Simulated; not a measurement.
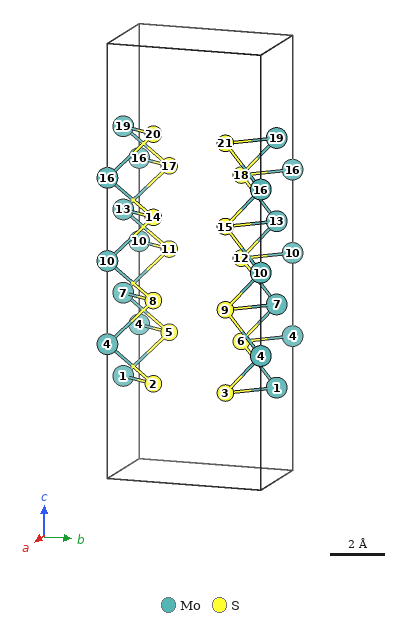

**Figure 1.** The input geometry (ball-and-stick view of the cell of the calculation, with the vacuum cut short, seen slightly off an axis; atoms are numbered from 1 in the order of the input). An atom can appear more than once, as a periodic image. Near neighbours in the periodic cell (some may lie outside the picture): Mo has 4 S at 2.39 Å; S has 2 Mo at 2.39 Å; Mo has 6 S at 2.39 Å; S has 3 Mo at 2.39 Å.

# MoS2: single-point calculation (part 1 of 2)

The run: single-point calculation of MoS2 (slab, 21 atoms in the cell). Method and program: DFT PBEsol, scalar-relativistic, plane waves, PAW, no spin polarisation.

The structure derives from an entry of the Crystallography Open Database. It belongs to a series of runs on one base structure; here: (1 1 0) slab cut from the bulk. Figures and captions count atoms from 1; the log counts them from 0 in places.

Output:
```
Engine: dft, x86_64-unknown-linux-gnu
Pseudopotentials: kind: paw
Pseudopotential: Mo, paw, valence charge 14, recommended cutoff 420 eV (normal), Mo.paw
Pseudopotential: S, paw, valence charge 6, recommended cutoff 420 eV (normal), S.paw
Functional definition: PBEsol
  exchange = pbesol_x
  correlation = pbesol_c
Crystal: 21 atoms, lattice volume = 835.643 Å³
Basis set: ecut = 420 eV, 16291 PW (Γ), exchange–correlation on 80×90×360 points (8 copies of the dense FFT grid, shifted against one another)
Bands: 112, of which v1, the nominal top of the filled ones, is band 91 counted from 1 (90 counted from 0)
Symmetry: 1 space group operations
k-points: 11 of 20 (time reversal used)
Non-local potential: Mo, projectors of the file, l = 0: 3, l = 1: 2, l = 2: 2, l = 3: 1
Non-local potential: S, projectors of the file, l = 0: 2, l = 1: 2, l = 2: 2
PAW form: soft (Blöchl's): semilocal exchange-correlation on the pseudo side does not see the compensation charge
PAW frozen core: Mo, regenerated for the run's functional, and the local potential with it (the file was generated under x = pbe(κ = 0.804, μ = 0.2195149727645171), c = pbe(β = 0.06672455060314922))
PAW frozen core: S, regenerated for the run's functional, and the local potential with it (the file was generated under x = pbe(κ = 0.804, μ = 0.2195149727645171), c = pbe(β = 0.06672455060314922))
PAW one-centre angular grid: Mo, 590 points (default); XC on 64 Gauss nodes
PAW one-centre angular grid: S, 110 points (default); XC on 64 Gauss nodes
Initial density: superposition of atomic densities (neutral atoms: chi_scale 0, normalization atom), corrected by the library's trained network
Initial wavefunctions: pseudopotential atomic-orbital guess
Functional: x = pbesol(κ = 0.804, μ = 0.12345679012345678), c = pbesol(β = 0.046)
SCF iter   1: F=—  HF=-46681.900269 eV  |F-HF|=—  |Δ(HF+E_count)|=         —  Δρ=8.80e-3  dr2=1.00e0  ethr=1.77e-3  p=0.000 e·Å  D=1.02e-13 V/Å  ΔV_dip=-0.00 eV  dr2_dipole=1.05e-7  V_vac-E_F(+/−)=4.32/4.32 eV  ⟨swp⟩=8.8  Hψ=5807  notcnv=0  defer=16
efield: sawtooth ramp at fractional position 0.9800 (placed from the atoms, in the widest stretch of the axis that holds none; the zero of the levels goes with the place), width 0.0400; the density the first Hamiltonian is built on has a dipole p = 0.000 e·Å; the dipole correction subtracts the counter field D = 1.02e-13 V/Å, which shifts the + side's vacuum level by -0.00 eV against the − side's; the planar-averaged density in the ramp window peaks in size at 1.3e-5 e/Å³
preconditioner: auto → LDOS  [insulator: Δε(μ)=0.140 eV  Ē_g=7.172 eV  σ=0.050 eV  W_gap=0.95  n_scr=136 (ndim 8)  ℏωp=14.4 eV  f_vac=0.492  D(μ)=0.38/eV (n_scr^D=2)  ε∞_Penn≈5.0  β→1.0]
SCF iter   2: F=—  HF=-46682.069425 eV  |F-HF|=—  |Δ(HF+E_count)|=   1.69e-1  Δρ=8.86e-3  dr2=2.45e0  ethr=5.51e-4  p=0.000 e·Å  D=6.43e-6 V/Å  ΔV_dip=-0.00 eV  dr2_dipole=6.91e-8  V_vac-E_F(+/−)=4.50/4.50 eV  ⟨swp⟩=3.0  Hψ=2179  notcnv=0  defer=173  recentre
SCF iter   3: F=—  HF=-46681.825688 eV  |F-HF|=—  |Δ(HF+E_count)|=   2.44e-1  Δρ=4.83e-3  dr2=4.59e-1  ethr=5.51e-4  p=0.000 e·Å  D=1.01e-6 V/Å  ΔV_dip=-0.00 eV  dr2_dipole=1.14e-9  V_vac-E_F(+/−)=4.39/4.39 eV  ⟨swp⟩=2.6  Hψ=1801  notcnv=0  defer=172
SCF iter   4: F=—  HF=-46681.784711 eV  |F-HF|=—  |Δ(HF+E_count)|=   4.10e-2  Δρ=2.10e-3  dr2=1.03e-1  ethr=2.52e-4  p=0.000 e·Å  D=1.34e-6 V/Å  ΔV_dip=-0.00 eV  dr2_dipole=1.97e-9  V_vac-E_F(+/−)=4.43/4.43 eV  ⟨swp⟩=2.1  Hψ=1590  notcnv=0  defer=173
SCF iter   5: F=—  HF=-46681.775600 eV  |F-HF|=—  |Δ(HF+E_count)|=   9.11e-3  Δρ=6.05e-4  dr2=5.45e-3  ethr=5.65e-5  p=0.000 e·Å  D=1.34e-6 V/Å  ΔV_dip=-0.00 eV  dr2_dipole=1.85e-9  V_vac-E_F(+/−)=4.44/4.44 eV  ⟨swp⟩=2.0  Hψ=1601  notcnv=0  defer=173
SCF iter   6: F=—  HF=-46681.776164 eV  |F-HF|=—  |Δ(HF+E_count)|=   5.64e-4  Δρ=2.36e-4  dr2=6.99e-4  ethr=2.99e-6  p=0.000 e·Å  D=9.98e-7 V/Å  ΔV_dip=-0.00 eV  dr2_dipole=9.34e-10  V_vac-E_F(+/−)=4.44/4.44 eV  ⟨swp⟩=2.5  Hψ=1731  notcnv=0  defer=173
SCF iter   7: F=—  HF=-46681.776565 eV  |F-HF|=—  |Δ(HF+E_count)|=   4.01e-4  Δρ=1.08e-4  dr2=1.53e-4  ethr=3.84e-7  p=0.000 e·Å  D=7.90e-7 V/Å  ΔV_dip=-0.00 eV  dr2_dipole=5.35e-10  V_vac-E_F(+/−)=4.44/4.44 eV  ⟨swp⟩=2.0  Hψ=1638  notcnv=0  defer=173
SCF iter   8: F=—  HF=-46681.776631 eV  |F-HF|=—  |Δ(HF+E_count)|=   6.66e-5  Δρ=6.58e-5  dr2=7.40e-5  ethr=8.42e-8  p=0.000 e·Å  D=6.21e-7 V/Å  ΔV_dip=-0.00 eV  dr2_dipole=2.89e-10  V_vac-E_F(+/−)=4.44/4.44 eV  ⟨swp⟩=2.1  Hψ=1599  notcnv=0  defer=173
SCF iter   9: F=—  HF=-46681.776898 eV  |F-HF|=—  |Δ(HF+E_count)|=   2.67e-4  Δρ=1.90e-5  dr2=2.95e-6  ethr=4.07e-8  p=0.000 e·Å  D=4.70e-7 V/Å  ΔV_dip=-0.00 eV  dr2_dipole=1.38e-10  V_vac-E_F(+/−)=4.44/4.44 eV  ⟨swp⟩=2.0  Hψ=1560  notcnv=0  defer=173
SCF iter  10: F=—  HF=-46681.776903 eV  |F-HF|=—  |Δ(HF+E_count)|=   4.22e-6  Δρ=7.23e-6  dr2=6.93e-7  ethr=1.62e-9  p=0.000 e·Å  D=3.71e-7 V/Å  ΔV_dip=-0.00 eV  dr2_dipole=8.29e-11  V_vac-E_F(+/−)=4.44/4.44 eV  ⟨swp⟩=2.6  Hψ=2047  notcnv=0  defer=173
SCF iter  11: F=-46681.776903 eV  HF=-46681.776903 eV  |F-HF|=2.74e-7  |Δ(HF+E_count)|=   5.49e-7  Δρ=2.97e-6  dr2=9.70e-8  ethr=5.49e-11  p=0.000 e·Å  D=2.65e-7 V/Å  ΔV_dip=-0.00 eV  dr2_dipole=6.62e-11  V_vac-E_F(+/−)=4.44/4.44 eV  ⟨swp⟩=16.6  Hψ=11122  notcnv=0
SCF 1 converged in 11 iterations: F = -46681.776903 eV  dr2 = 9.70e-8
  greatest PAW one-centre occupation: 0.999 electrons in one spin orbital (limit 2), on the Mo atom at site 15 (counted from 0), in its partial waves of l = 0
```

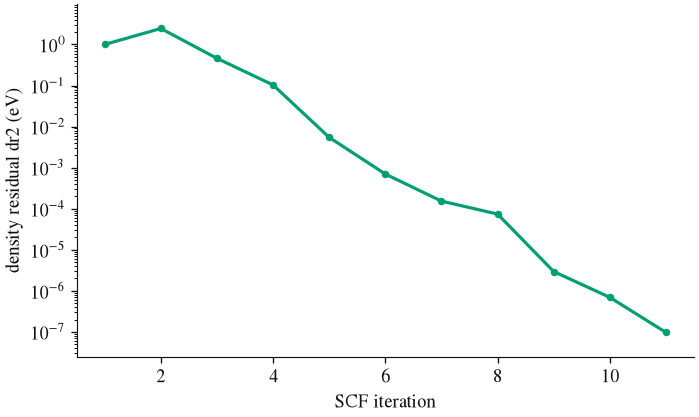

**Figure 2.** Convergence of the self-consistent field: density residual dr2 against the SCF iteration. The residual comes down, with one marked jump up, by a factor of about 2.5, at step 2.

```
WARN: The output density's exchange-correlation potential varies sharply where the density is thin. Do not read a vacuum level from v_tot or v_xc, or from such a field of the output density. On a cell that repeats whose density bears no net charge and no dipole along the vacuum's axis use v_es (v_loc + v_h of the components); under efield.dipole_correction with no amplitude use v_es + v_field, which holds any external_charges[].barrier, or the levels of the report's work_function block, which leave it out; under a non-zero efield.amplitude the vacuum is tilted and has no level; on a cell that repeats and bears such a dipole with no correction it is tilted too, and efield.dipole_correction with no amplitude gives each side of its ramp a level where efield: is served; in a cell that repeats whose density bears a net charge (total_charge, or a fill off its count) it is curved and has none; of a slab under crystal.periodic whose density bears no net charge use v_es, which has a level on each side, short of where the two are joined; of another it falls or rises all the way out and has none; of a slab beside external_charges read slab_vacuum_level instead, which it has where they leave it neutral. The grid or the basis barely resolves most such structure, and the values can differ between equally converged runs; as a rule a tighter scf.convergence.dr2_threshold does not remove it. Where the density itself ripples (under the LDA too) a higher basis.ecutwfc lessens it. The files hold the spikes' plane waves up to the density's cutoff. Files: v_tot_of_output_density and the like, and their columns of v_z.tsv (output.write_potential); v_xc_of_output_density and the like, and their columns of v_comp_z.tsv (output.write_potential_components). Measured: with its Gaussian average of σ = 0.25 Å subtracted twice, the exchange-correlation potential is over 0.1 eV at 230 of the grid points where the equally averaged density (valence and model cores) is under 1e-3 e/Å³, and 0.264 eV at the most among them, at an averaged density of 1.7e-8 e/Å³. The input density's (outcome.potential() and, of a run that writes arrays, v_tot and v_xc) is over 0.1 eV, so measured, at 1203 points of its own thin density, 0.256 eV at the most. See output.write_potential in the manual, Limitations
SCF converged after 11 iterations
Free energy (F): -46681.776903 eV
Harris-Foulkes:  -46681.776903 eV  (|F-HF|=2.74e-7)
Internal energy: -46681.776346 eV  (E = F + TS)
E sigma→0 (E₀):  -46681.776625 eV
Entropy (-TS):   -0.000557 eV (-0.027 meV/atom)
Fermi energy:    2.371861 eV
Dipole field:    D = -0.000005 V/Å  (p = -0.000023 e·Å, saw-weighted, corrected)
Work function:   Φ+ = 4.4350 eV   Φ− = 4.4349 eV
Levels:          The Fermi level and band energies are counted from a zero that moves with the ramp; work functions are not
--- Per-component energies (eV) ---
  E_band       = -2604.059434
  E_kinetic    = 4577.233409
  E_local      = -122219.297099  (includes V_loc(G=0)·N_el)
  E_nonlocal   = 1414.889215
  E_hartree    = 58761.122510
  E_xc         = -2616.936719
  E_vxc        = -2814.804649  (∫ρ·V_xc dr)
  E_paw        = -30184.144881  (= ΣΔE_a)
  E_vpaw       = -1084.274849  (= ΣTr[D̂ρ^β])
  E_aug_tail   = 0.000229  (compensation charges beyond the density's cutoff)
  E_efield     = 0.000000  (sawtooth field / dipole correction)
  E_vefield    = 0.000000  (∫n·V_field dr)
  E_ewald      = 43583.024604
  E_core_change = 2.332386  (= ΣΔE_core)
  E_smearing   = -0.000557  (= −TS)
  E_closure    = -0.000000  (closes the sum)
  Σ components = -46681.776903   (vs F -46681.776903, Δ=0.00e0)
--- Forces (eV/Å), atoms counted from 1 ---
  atom   1  Mo     1.42143673    -0.01012068     2.06449294
  atom   2  S     -0.84834621    -0.77521846    -0.40134382
  atom   3  S     -0.83410523     0.75017871    -0.43402576
  atom   4  Mo     0.45776168     0.05088178    -0.35525321
  atom   5  S     -0.03928842    -0.35986807    -0.50501161
  atom   6  S     -0.02623052     0.34512631    -0.50680022
  atom   7  Mo    -0.14252946    -0.00039389     0.10180644
  atom   8  S      0.02005824    -0.01855467     0.04286116
  atom   9  S      0.04227727     0.01714477     0.04209218
  atom  10  Mo    -0.24245965     0.01632893     0.00000261
  atom  11  S      0.07212071    -0.01400290     0.00000083
  atom  12  S      0.06832652    -0.00075390     0.00000088
  atom  13  Mo    -0.14253003    -0.00039384    -0.10180432
  atom  14  S      0.02005711    -0.01855729    -0.04286157
  atom  15  S      0.04227614     0.01714746    -0.04209261
  atom  16  Mo     0.45776224     0.05088169     0.35525328
  atom  17  S     -0.03928799    -0.35987054     0.50501028
  atom  18  S     -0.02623005     0.34512877     0.50679887
  atom  19  Mo     1.42143495    -0.01012056    -2.06449353
  atom  20  S     -0.84834652    -0.77521912     0.40134393
  atom  21  S     -0.83410548     0.75017935     0.43402581
  max |Σ_I F_I| component: 7.62e-5 eV/Å
--- Stress (GPa, compression-positive) ---
       -2.499327      -0.025613      -0.000001
       -0.025613      -1.673386       0.000000
       -0.000001       0.000000      -0.686820
  P = ⅓ Tr σ = -1.6198 GPa (-16.198 kbar)
--- Band table (eV; the first three rows and the last of 11) ---
  k-point 0: bands = ["-59.1138", "-59.1137", "-59.0265", "-59.0133", "-58.8972", "-58.8370", "-58.8362", "-33.4070", "-33.3835", "-33.3328", "-33.2691", "-33.2566", "-33.2474", "-33.2451", "-33.2110", "-33.1840", "-33.1837", "-33.1455", "-33.1391", "-33.1056", "-33.0715", "-33.0147", "-33.0024", "-33.0005", "-32.9554", "-32.9440", "-32.9166", "-32.8677", "-12.3983", "-11.7968", "-11.0261", "-10.8930", "-10.6574", "-10.4051", "-10.3682", "-10.3634", "-10.3140", "-10.2204", "-9.8122", "-9.7661", "-9.4378", "-9.4323", "-4.2718", "-3.9185", "-3.7445", "-3.5983", "-3.5898", "-3.3644", "-3.2271", "-3.1300", "-3.0597", "-2.6533", "-2.6095", "-2.2204", "-2.0503", "-2.0427", "-1.9686", "-1.9076", "-1.8072", "-1.4489", "-1.4006", "-1.3946", "-1.2559", "-1.2292", "-1.1361", "-1.0899", "-0.8860", "-0.8664", "-0.6779", "-0.5754", "-0.5497", "-0.5354", "-0.3424", "-0.1588", "-0.1058", "-0.0961", "-0.0269", "0.0376", "0.4570", "0.4815", "0.8335", "1.0422", "1.0618", "1.1189", "1.1606", "1.4510", "1.4595", "1.9343", "2.0478", "2.1682", "2.1854", "2.4417", "2.4556", "2.7372", "2.7844", "3.1919", "3.3683", "3.6494", "3.7471", "3.9588", "4.1465", "4.4098", "4.4622", "4.5709", "4.5758", "4.7201", "4.8439", "4.8745", "4.8983", "4.9970", "5.0328", "5.1854"]
```

Time and hardware: the PBEsol single point behind this (21 atoms in its input) took 24 s (wall time) on 2 threads of AMD EPYC 9R45 (Zen 5), with a peak memory of 1.8 GiB. The command was `dft run input.yaml --threads 2 --pin off --max-ram 5120MiB --backend cpu --events-out ev --progress --plain --runs-dir out`. The host was shared, so the time is rough. The program was a development build.
